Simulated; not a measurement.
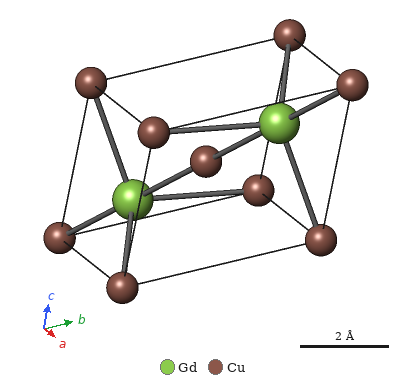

The image is a ball-and-stick drawing of a crystal, viewed slightly off an axis. The edges of the simulation cell are marked.

```xyz
4
Lattice="3.4752 3.4752 0.0000 0.0000 3.4752 3.4752 3.4752 0.0000 3.4752" Properties=species:S:1:pos:R:3 pbc="T T T"
Gd    1.7376    1.7376    1.7376
Gd    5.2128    5.2128    5.2128
Cu    0.0000    0.0000    0.0000
Cu    3.4752    3.4752    3.4752
```

Run with DFT, PAW plane waves, r2SCAN and these settings: 500 eV cutoff, a 6×6×6 k-point mesh, Fermi-Dirac smearing of 0.074 eV, collinear spins.

Question: Which sites are magnetic, and in what arrangement?

Answer: In the lowest state found: ferromagnetic (within this cell). Site moments: 2 Gd +7.1 μB. The net spin moment of the whole cell is 14.8 μB, including what lies between the atoms and on sites without an arrow.

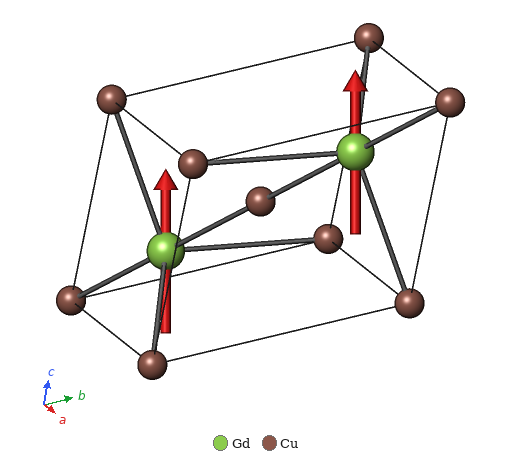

Arrows are the site magnetic moments above 0.25 μB; longer means larger, and red and blue are up and down (without spin-orbit coupling the axis itself is arbitrary).

About the cell: it is a structure as deposited in the Crystallography Open Database, scaled to 97.7 % of the listed volume, and it is unrelaxed. An electronic-structure calculation with the program was run on it.

Cost: the run behind this (4 atoms in its input) needed 1.8 min of wall time on one thread (processor not recorded). The program was a development build.
